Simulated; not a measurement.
CoSn2

The calculation's input:

```
crystal:
  lattice:
    - [-3.1825, 3.1825, 2.7285]
    - [3.1825, -3.1825, 2.7285]
    - [3.1825, 3.1825, -2.7285]
  atoms:
    - { symbol: Co, position: [0.25, 0.25, 0.0], spin: 1.22 }
    - { symbol: Co, position: [0.75, 0.75, 0.0], spin: -1.39 }
    - { symbol: Sn, position: [0.658, 0.158, 0.816] }
    - { symbol: Sn, position: [0.158, 0.342, 0.5] }
    - { symbol: Sn, position: [0.342, 0.842, 0.184] }
    - { symbol: Sn, position: [0.842, 0.658, 0.5] }
basis:
  ecutwfc: 500
kpoints:
  mp_grid: { grid: [8, 8, 8] }
hamiltonian:
  xc: r2scan
scf:
  occupations: { method: gaussian, width: 0.1 }
output:
  forces: true
  stress: true
  eigenvalues: true
  populations: true
  write_density: true
  write_potential: true
  elf: true
  volumetric_format: npy
magnetization:
  spin_polarized: true
```

Command:

```sh
dft run input.yaml --threads 1 --pin off --max-ram 2560MiB --backend cpu --events-out ev --progress --plain --runs-dir out
```

Below, planes, directions and counts refer to the cell of the magnetic structure (a = 6.37 Å, b = 6.37 Å, c = 5.46 Å, α = 90.00°, β = 90.00°, γ = 90.00°).

Space group I4/mcm; not relaxed (largest force 0.9 eV/Å); spin-polarised.

Method: DFT r2SCAN, scalar-relativistic, plane waves, PAW.

In a PAW calculation such maps are meaningful between the atoms, not at the nuclei.

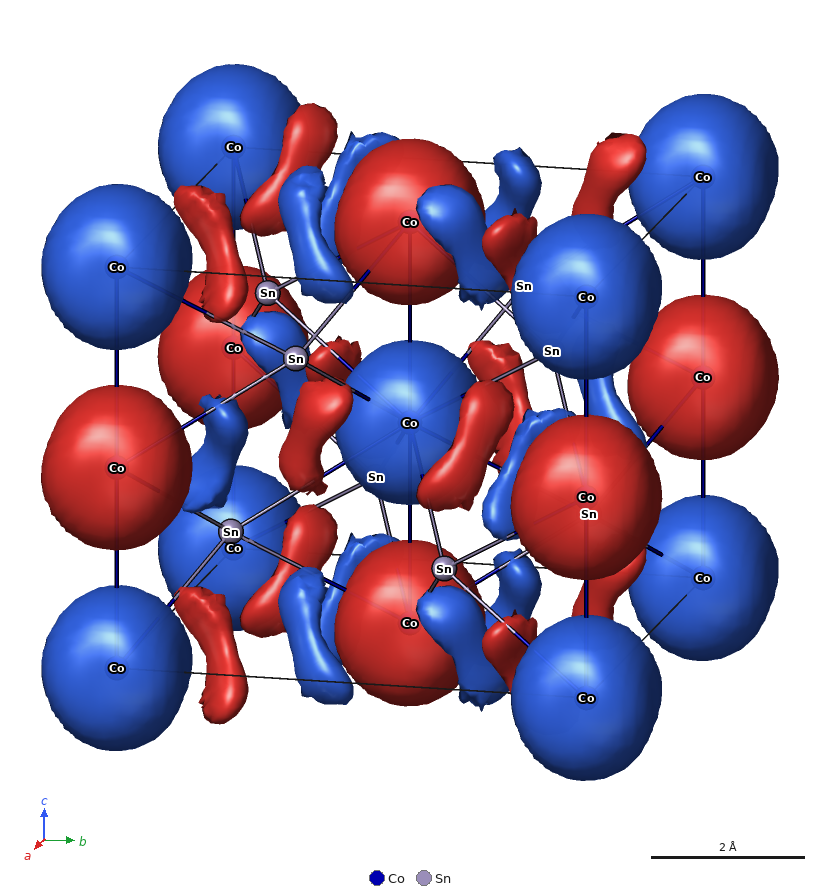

Figure 1. Isosurfaces of the magnetisation density (up minus down) at +0.015 (blue) and −0.015 e/Å³ (red), seen slightly off an axis. Sticks mark near contacts.

**Which atoms carry the moments, and with what signs?**

The spin density sits on Co: +1.0 μB (×2) and −1.0 μB (×2) in one cell of 12 atoms: antiferromagnetic in this solution, which needn't be the ground state, with every nearest magnetic neighbour opposed. The cell of the calculation (6 atoms) carries 0.0 μB of net spin moment.

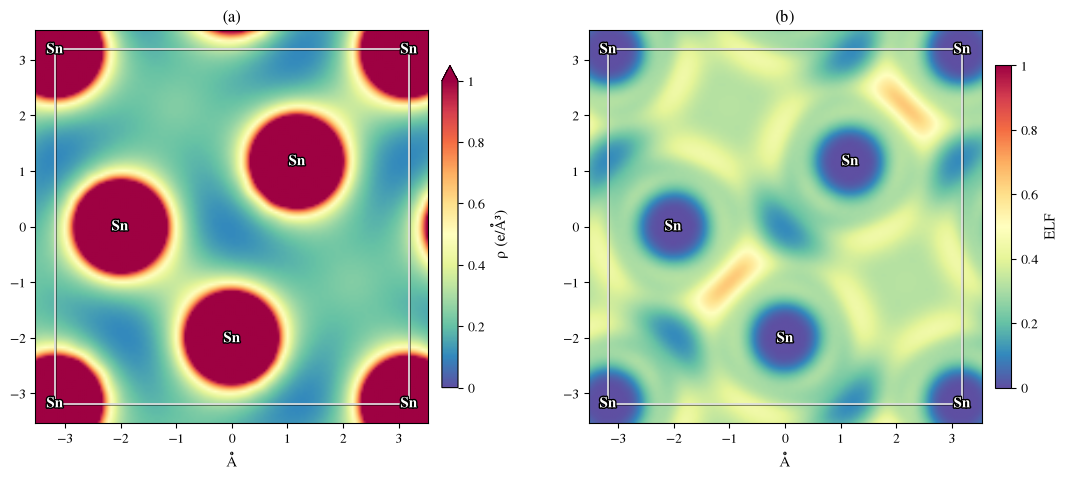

Figure 2. (a) valence pseudo-density; (b) electron localisation function on the (001) plane of the cell of the magnetic structure.

**Describe what can be read from this map.**

- The plane passes through Sn nuclei.
- Sn–Sn (2.84 Å): ρ at the midpoint is about 0.35 e/Å³; the ELF peaks at about 0.65 between the atoms.
- Between the atoms the lowest density in this plane is 0.1 e/Å³.

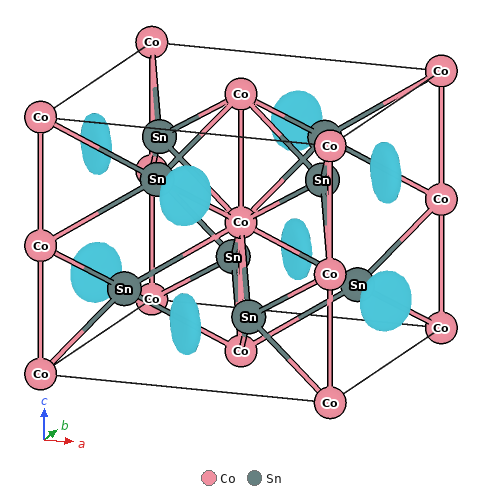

Figure 3. Isosurface of the electron localisation function at 0.55 (cyan), seen slightly off an axis. Only the valence region is drawn (cores and ρ < 0.01 e/Å³ removed). Sticks mark near contacts.

**Identify the bonds, lone pairs and shells in this picture.**

At this value the surface marks out four regions between bonded Sn–Sn atoms, counted in one cell of 12 atoms. Regions shared between cells count once. Along the contacts the grid gives the following. Co–Co (2.73 Å): the ELF is about 0.30 at the midpoint. Co–Sn (2.76 Å): the ELF is about 0.40 at the midpoint.

**Metal or insulator at this level of theory?**

It has no gap at the Fermi level in this calculation.

A run of the r2SCAN single point behind this (6 atoms in its input) needed 11 min of wall time on one thread of Intel Xeon at 2.5 GHz (Skylake/Cascade Lake), with a peak memory of 1.1 GiB. The host was shared, so the time is rough. The program was a development build.
